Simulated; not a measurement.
# Calculations on C

**1. Vibrations**

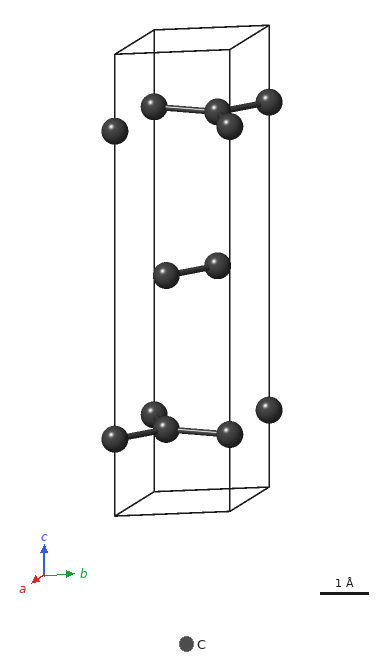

Phonons of solid C, space group R-3m (No. 166), at the zone centre. Style: ball-and-stick. Shown: the conventional cell (3 times the calculation's cell), slightly off an axis. Lengths and directions refer to the drawn axes.

All numbers below come from DFT LDA, scalar-relativistic, plane waves, PAW. Set-up: plane-wave cutoff 420 eV; k-point mesh 12 × 12 × 12; occupations fixed; no spin polarisation.

Frequencies are those without the non-analytic (LO–TO) term.

**Which optical modes does it have, at what frequencies, and is it stable there?**

The calculation's cell holds 2 atoms, so there are 3 optical modes, in 2 levels. The optical modes span A₁g + E_g. No level is unstable.

| level | symmetry | frequency (cm⁻¹) | activity |
| --- | --- | --- | --- |
| 1 | A₁g | 884 | Raman-active |
| 2 | E_g | 1603 | Raman-active |

The modes drawn as arrows (one member of each degenerate set):

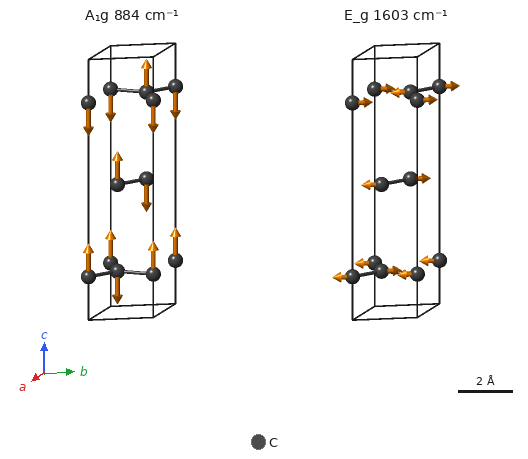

**2. Vibrations**

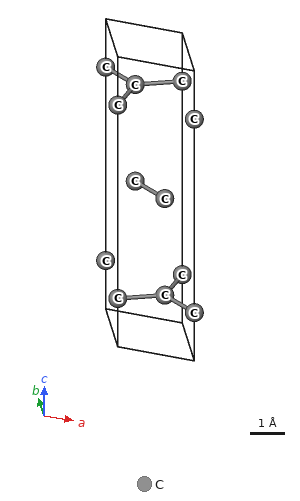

Lattice vibrations of a crystal of C at 0.98 times its rest volume, space group R-3m (No. 166), at the zone centre. A ball-and-stick model of the conventional cell (3 times the calculation's cell), seen from a free direction. Lengths and directions refer to the drawn axes.

Theory: DFT LDA, scalar-relativistic, plane waves, PAW. Set-up: plane-wave cutoff 420 eV; k-point mesh 12 × 12 × 12; occupations fixed; no spin polarisation.

Frequencies are those without the non-analytic (LO–TO) term.

Question: Give the spectrum at this point.

Answer: The calculation's cell holds 2 atoms, so there are 3 optical modes, in 2 levels. The optical modes span A₁g + E_g. No level is unstable.

```json
{"level": "1", "symmetry": "A₁g", "frequency (cm⁻¹)": "883", "activity": "Raman-active"}
{"level": "2", "symmetry": "E_g", "frequency (cm⁻¹)": "1608", "activity": "Raman-active"}
```

The displacement patterns (one member of each degenerate set):

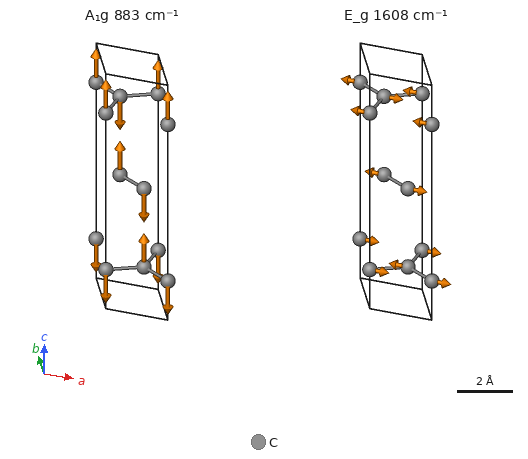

**3. One mode**

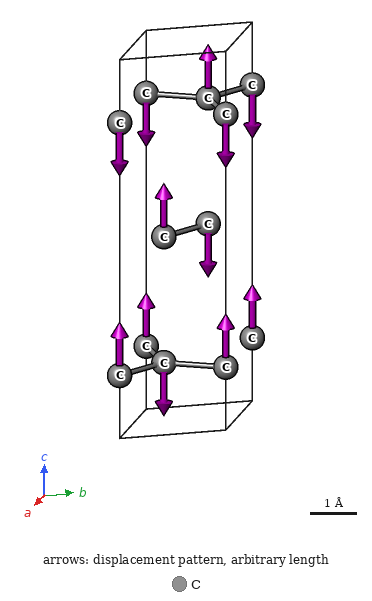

One vibrational mode of solid C relaxed at 11 GPa at the zone centre. Displacements are drawn as purple arrows; their common scale and sign are arbitrary. Style: ball-and-stick. Shown: the conventional cell (3 times the calculation's cell), slightly off an axis. Lengths and directions refer to the drawn axes.

All numbers below come from DFT LDA, scalar-relativistic, plane waves, PAW.

Input file:
```yaml
crystal:
  lattice:
    - [1.2132535622, 0.7004722707, 2.8825981466]
    - [-1.2132535622, 0.7004722707, 2.8825981466]
    - [0.0, -1.4009445414, 2.8825981466]
  atoms:
    - { symbol: C, position: [0.1663124582, 0.1663124582, 0.1663124582] }
    - { symbol: C, position: [0.8336875418, 0.8336875418, 0.8336875418] }
basis:
  ecutwfc: 420
kpoints:
  mp_grid: { grid: [12, 12, 12] }
hamiltonian:
  xc: lda
scf:
  occupations: { method: fixed }
output:
  eigenvalues: true
phonons:
  method: dfpt
  dielectric: true
  rigid_motions: translations
  eigenvectors: true
```

Command:
```bash
dft run input.yaml --threads 1 --pin off --max-ram 3072MiB --backend cpu --events-out ev --progress --plain --runs-dir out
```

Frequencies are those without the non-analytic (LO–TO) term.

**Describe the mode and give its frequency.**

This is the A₁g mode at 863 cm⁻¹, the lowest optical level, Raman-active by symmetry. All motion is along c; atoms of one kind move against one another, with no net shift of their sublattice; the C–C bond lengths don't change to first order, so for these it is a bending, tilting or sliding motion.

**4. Softest mode**

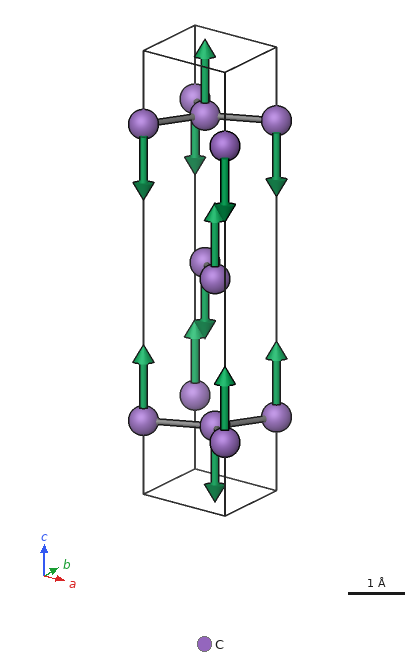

The lowest optical mode of crystalline C relaxed at 22 GPa, space group R-3m (No. 166), at the zone centre. The green arrows give the relative displacements of the atoms. A ball-and-stick model of the conventional cell (3 times the calculation's cell), seen slightly off an axis. Lengths and directions refer to the drawn axes.

All numbers below come from DFT LDA, scalar-relativistic, plane waves, PAW.

Input
```yaml
crystal:
  lattice:
    - [1.2057263803, 0.6961264503, 2.7164693103]
    - [-1.2057263803, 0.6961264503, 2.7164693103]
    - [0.0, -1.3922529005, 2.7164693103]
  atoms:
    - { symbol: C, position: [0.1659936138, 0.1659936138, 0.1659936138] }
    - { symbol: C, position: [0.8340063862, 0.8340063862, 0.8340063862] }
basis:
  ecutwfc: 420
kpoints:
  mp_grid: { grid: [12, 12, 12] }
hamiltonian:
  xc: lda
scf:
  occupations: { method: fixed }
output:
  eigenvalues: true
phonons:
  method: dfpt
  dielectric: true
  rigid_motions: translations
  eigenvectors: true
```

Command:
```bash
dft run input.yaml --threads 1 --pin off --max-ram 3072MiB --backend cpu --events-out ev --progress --plain --runs-dir out
```

Frequencies are those without the non-analytic (LO–TO) term.

Is the structure stable against all modes at this point?

Answer. Yes: this softest mode has a real frequency, and so have all others here. That speaks for this wave vector alone: the rest of the zone wasn't checked in this run. This is the A₁g mode at 25.2 THz, the lowest optical level, Raman-active by symmetry. All motion is along c; atoms of one kind move against one another, with no net shift of their sublattice; the C–C bond lengths don't change to first order, so for these it is a bending, tilting or sliding motion.

**5. Softest mode**

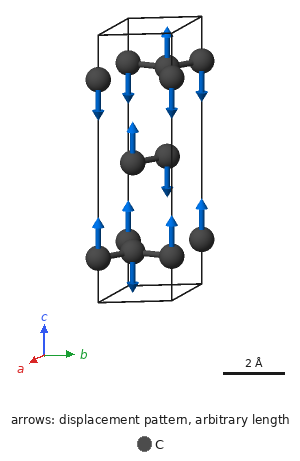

The lowest optical mode of a crystal of C relaxed at 5 GPa, space group R-3m (No. 166), at the zone centre. The blue arrows give the relative displacements of the atoms. Style: ball-and-stick. Shown: the conventional cell (3 times the calculation's cell), slightly off an axis. Lengths and directions refer to the drawn axes.

Method: DFT LDA, scalar-relativistic, plane waves, PAW.

Input file:
```yaml
crystal:
  lattice:
    - [1.2179550667, 0.7031866857, 3.0343290203]
    - [-1.2179550667, 0.7031866857, 3.0343290203]
    - [0.0, -1.4063733713, 3.0343290203]
  atoms:
    - { symbol: C, position: [0.1664576416, 0.1664576416, 0.1664576416] }
    - { symbol: C, position: [0.8335423584, 0.8335423584, 0.8335423584] }
basis:
  ecutwfc: 420
kpoints:
  mp_grid: { grid: [12, 12, 12] }
hamiltonian:
  xc: lda
scf:
  occupations: { method: fixed }
output:
  eigenvalues: true
phonons:
  method: dfpt
  dielectric: true
  rigid_motions: translations
  eigenvectors: true
```

Command:
```bash
dft run input.yaml --threads 1 --pin off --max-ram 3072MiB --backend cpu --events-out ev --progress --plain --runs-dir out
```

Frequencies are those without the non-analytic (LO–TO) term.

### Is the structure stable against all modes at this point?

Yes: this softest mode has a real frequency, and so have all others here. That speaks for this wave vector alone: the rest of the zone wasn't checked in this run. This is the A₁g mode at 874 cm⁻¹, the lowest optical level, Raman-active by symmetry. All motion is along c; atoms of one kind move against one another, with no net shift of their sublattice; the C–C bond lengths don't change to first order, so for these it is a bending, tilting or sliding motion.

Run times: 5 timed runs behind this (LDA phonon) took 3.7 to 3.9 min of wall time each (median 3.9 min), on one thread of Intel Xeon at 2.5 GHz (Skylake/Cascade Lake). The hosts were shared with other jobs. The program was a development build.
